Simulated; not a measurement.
System: HfSiO₄.

Input

```
crystal:
  lattice:
    - [0.0, -6.6454903868, -6.014447509]
    - [6.6454903868, 0.0, 6.014447509]
    - [-6.6454903868, 0.0, 6.014447509]
  atoms:
    - { symbol: Hf, position: [0.0, 0.125, 0.625] }
    - { symbol: Hf, position: [0.5, 0.875, 0.875] }
    - { symbol: Hf, position: [0.0, 0.625, 0.125] }
    - { symbol: Hf, position: [0.5, 0.375, 0.375] }
    - { symbol: Hf, position: [0.0, 0.5, 0.5] }
    - { symbol: Hf, position: [0.5, 0.25, 0.75] }
    - { symbol: Hf, position: [0.0, 0.0, 0.0] }
    - { symbol: Hf, position: [0.5, 0.75, 0.25] }
    - { symbol: Si, position: [0.5, 0.625, 0.625] }
    - { symbol: Si, position: [0.0, 0.375, 0.875] }
    - { symbol: Si, position: [0.5, 0.125, 0.125] }
    - { symbol: Si, position: [0.0, 0.875, 0.375] }
    - { symbol: Si, position: [0.0, 0.25, 0.25] }
    - { symbol: Si, position: [0.5, 0.0, 0.5] }
    - { symbol: Si, position: [0.0, 0.75, 0.75] }
    - { symbol: Si, position: [0.5, 0.5, 0.0] }
    - { symbol: O, position: [0.1841948239, 0.2515632976, 0.2515632976] }
    - { symbol: O, position: [0.6841948239, 0.0015632976, 0.5015632976] }
    - { symbol: O, position: [0.1841948239, 0.7515632976, 0.7515632976] }
    - { symbol: O, position: [0.6841948239, 0.5015632976, 0.0015632976] }
    - { symbol: O, position: [0.5, 0.6265632976, 0.4423684737] }
    - { symbol: O, position: [0.0, 0.3765632976, 0.6923684737] }
    - { symbol: O, position: [0.5, 0.1265632976, 0.9423684737] }
    - { symbol: O, position: [1.0, 0.8765632976, 0.1923684737] }
    - { symbol: O, position: [0.3158051761, 0.3173684737, 0.8173684737] }
    - { symbol: O, position: [0.8158051761, 0.0673684737, 0.0673684737] }
    - { symbol: O, position: [0.3158051761, 0.8173684737, 0.3173684737] }
    - { symbol: O, position: [0.8158051761, 0.5673684737, 0.5673684737] }
    - { symbol: O, position: [0.5, 0.4423684737, 0.6265632976] }
    - { symbol: O, position: [0.0, 0.1923684737, 0.8765632976] }
    - { symbol: O, position: [0.5, 0.9423684737, 0.1265632976] }
    - { symbol: O, position: [0.0, 0.6923684737, 0.3765632976] }
    - { symbol: O, position: [0.3158051761, 0.6234367024, 0.6234367024] }
    - { symbol: O, position: [0.8158051761, 0.3734367024, 0.8734367024] }
    - { symbol: O, position: [0.3158051761, 0.1234367024, 0.1234367024] }
    - { symbol: O, position: [0.8158051761, 0.8734367024, 0.3734367024] }
    - { symbol: O, position: [0.5, 0.6826315263, 0.9984367024] }
    - { symbol: O, position: [0.0, 0.4326315263, 0.2484367024] }
    - { symbol: O, position: [0.5, 0.1826315263, 0.4984367024] }
    - { symbol: O, position: [0.0, 0.9326315263, 0.7484367024] }
    - { symbol: O, position: [0.6841948239, 0.8076315263, 0.8076315263] }
    - { symbol: O, position: [0.1841948239, 0.5576315263, 0.0576315263] }
    - { symbol: O, position: [0.6841948239, 0.3076315263, 0.3076315263] }
    - { symbol: O, position: [0.1841948239, 0.0576315263, 0.5576315263] }
    - { symbol: O, position: [0.0, 0.2484367024, 0.4326315263] }
    - { symbol: O, position: [0.5, 0.9984367024, 0.6826315263] }
    - { symbol: O, position: [0.0, 0.7484367024, 0.9326315263] }
    - { symbol: O, position: [0.5, 0.4984367024, 0.1826315263] }
basis:
  ecutwfc: 420
  xc_grid: 2
kpoints:
  mp_grid: { grid: [2, 2, 2], shift: [0.5, 0.5, 0.5] }
hamiltonian:
  xc: pbe
scf:
  occupations: { method: gaussian, width: 0.01 }
output:
  forces: true
  stress: true
  eigenvalues: true
  write_density: true
  write_potential: true
  elf: true
  volumetric_format: npy
```

Command:

```sh
dft run input.yaml --threads 4 --pin off --max-ram 10240MiB --backend cpu --events-out ev --progress --plain --runs-dir out
```

Space group I4₁/amd.

Method: DFT PBE, scalar-relativistic, plane waves, PAW.

What will maps of the valence pseudo-density and electron localisation function show?

Answer. Si–O (1.64 Å): ρ is about 1.2 e/Å³ halfway; the ELF peaks at about 0.85 between the atoms: a shared but strongly polarised pair.
Hf–O (2.14 Å): ρ at the midpoint is about 0.64 e/Å³; the ELF peaks at about 0.85 in the valence shell of O, 0.6 Å from its nucleus, and drops to about 0.15 between the two atoms: no localised pair shows between them.
Hf–O (2.28 Å): ρ at the midpoint is about 0.46 e/Å³; the ELF peaks at about 0.85 in the valence shell of O, 0.7 Å from its nucleus, and is about 0.15 at the midpoint (no shared electron pair shows on this line).

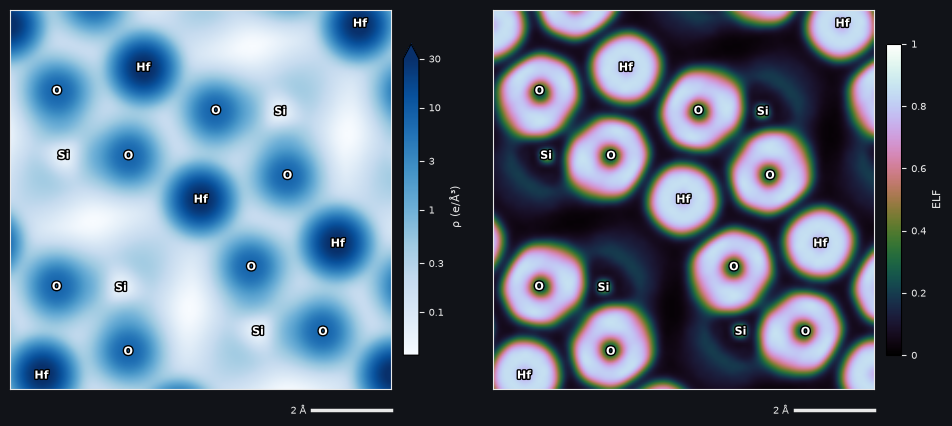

Computed valence pseudo-density and electron localisation function on the (100) plane of the calculation cell, in this order. 

The density is the valence pseudo-density of a PAW calculation; it isn't the true density close to the nuclei.

Timing: a run of the PBE single point behind this (48 atoms in its input) needed 13 s on 4 threads of Intel Xeon Platinum 8259CL (Skylake/Cascade Lake), with a peak memory of 2.1 GiB. The host was shared with other jobs. The program was a development build.
